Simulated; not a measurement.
# Calculations on Re

## 1. A change

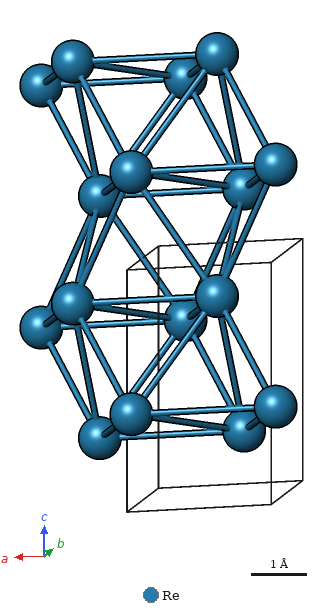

This is a symmetric starting cell of Re. Style: ball-and-stick. Shown: the cell of the calculation, repeated 2 × 2 × 2 with one cell outlined, from a free direction.

These are results of an electronic-structure code, DFT PBE, scalar-relativistic, plane waves, PAW, not measurements. Set-up: plane-wave cutoff 420 eV; k-point mesh 18 × 18 × 10; occupations gaussian; smearing width 0.1 eV; no spin polarisation.

The variant: The cell is strained by +1.4 % along c and −0.1 % across it (volume +1.3 %), the atoms keeping their fractional coordinates. No relaxation follows. The starting cell wasn't computed here and needn't be at equilibrium, so the pressure needn't be due to the change alone.

Question: What does the calculation give for the changed structure?

Answer: The pressure is −1.1 GPa (not all of it need come from the change, since the unchanged cell can be under pressure at this level too). The principal stresses (compression positive) are −6.0 GPa along c and 1.3 GPa across it. All forces vanish by symmetry. Some distances before and after: Re–Re 2.748 → 2.773 Å. The space group stays P6_3/mmc (No. 194).

The changed structure in the same view:

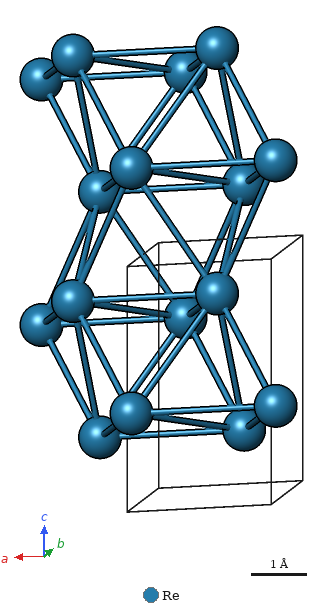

## 2. A change

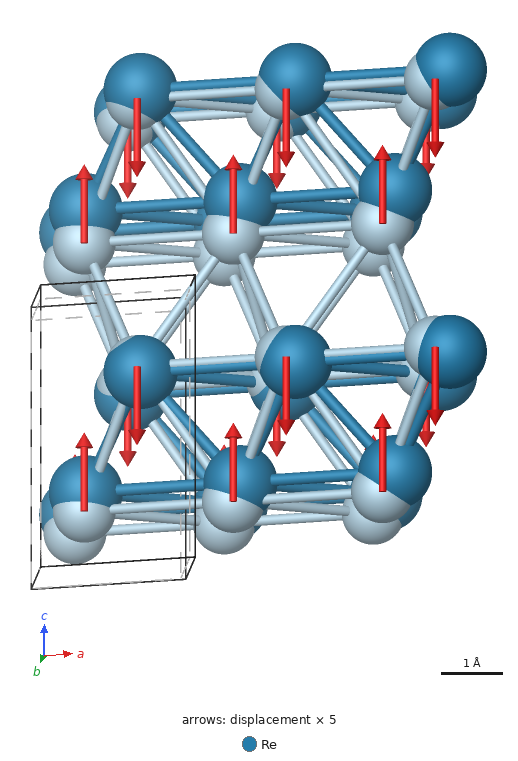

A symmetric starting cell of Re, drawn pale, and a changed version of it, drawn solid. The red arrows show how the atoms are displaced (without the part that the change of the cell carries along), magnified 5 times. Besides, the cell is strained by +5.2 % along c and +3.7 % across it (volume +13.1 %). The picture is a ball-and-stick view of the cell of the calculation, repeated 3 × 2 × 2 with one cell outlined, seen from a free direction.

Computed with DFT PBE, scalar-relativistic, plane waves, PAW. Set-up: plane-wave cutoff 420 eV; k-point mesh 18 × 18 × 10; occupations gaussian; smearing width 0.1 eV; no spin polarisation.

Q: Describe the displacements and the computed response.

A: Atoms are displaced by 0.26 Å relative to the cell. No relaxation follows. The starting cell wasn't computed here and needn't be at equilibrium, so the pressure needn't be due to the change alone. The pressure is 0.0 GPa (not all of it need come from the change, since the unchanged cell can be under pressure at this level too). The principal stresses (compression positive) are 9.3 GPa along c and −4.6 GPa across it. The largest forces, 4.6 eV/Å, act on 2 Re atoms of the calculation's cell. The forces point straight back along the displacements (cosine −1.00). Near-neighbour distances before and after: Re–Re 2.748 → 2.465 to 3.321 Å, Re–Re 2.765 → 2.867 Å. The space group (tolerance 0.01 Å) goes from P6_3/mmc (No. 194) to P-3m1 (No. 164).

## 3. Distortion

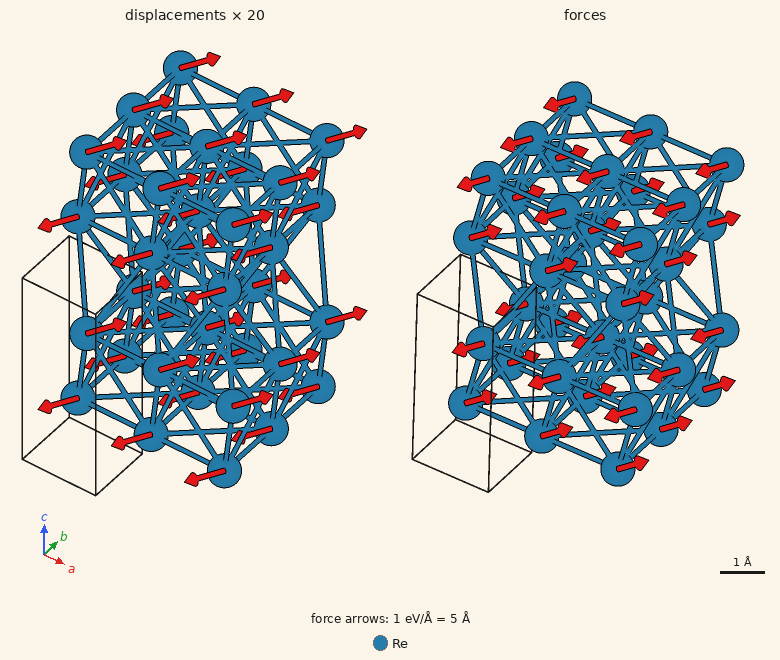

Left: a symmetric starting cell of Re, with red arrows for the displacements applied to it (without the part that the change of the cell carries along). Right: the displaced structure with the computed forces. Besides, the cell is strained by +5.3 % roughly along [3 0 1], −2.7 % along [1 2 0], −8.9 % along [1 0 −2] (volume −6.7 %). Style: ball-and-stick. Shown: the cell of the calculation, repeated 3 × 3 × 2 with one cell outlined, from a free direction.

Level of theory: DFT PBE, scalar-relativistic, plane waves, PAW. (plane-wave cutoff 420 eV; k-point mesh 16 × 16 × 10; occupations gaussian; smearing width 0.1 eV; no spin polarisation)

Describe the distortion and the response.

Answer. Atoms are displaced by 0.06 Å relative to the cell. No relaxation follows. The starting cell wasn't computed here and needn't be at equilibrium, so the pressure needn't be due to the change alone. The pressure is 39.3 GPa (not all of it need come from the change, since the unchanged cell can be under pressure at this level too). The principal stresses (compression positive) are 75.0 GPa along [2 0 −3], 32.2 GPa along [1 2 0], 10.9 GPa along [3 0 1]. The largest forces, 0.18 eV/Å, act on 2 Re atoms of the calculation's cell. The forces point straight back along the displacements (cosine −1.00). Some distances before and after: Re–Re 2.748 → 2.505 to 2.703 Å, Re–Re 2.765 → 2.738 to 2.875 Å. The space group (tolerance 0.01 Å) goes from P6_3/mmc (No. 194) to C2/c (No. 15).

Timing: 3 timed runs behind this (PBE single point; inputs of 2 atoms) took 10 to 33 s of wall time each, on one thread (processor not recorded). Launch command: `dft run input.yaml --threads 1 --pin off --max-ram 1331MiB --backend cpu --events-out ev --progress --plain --runs-dir out`. The program was a development build.
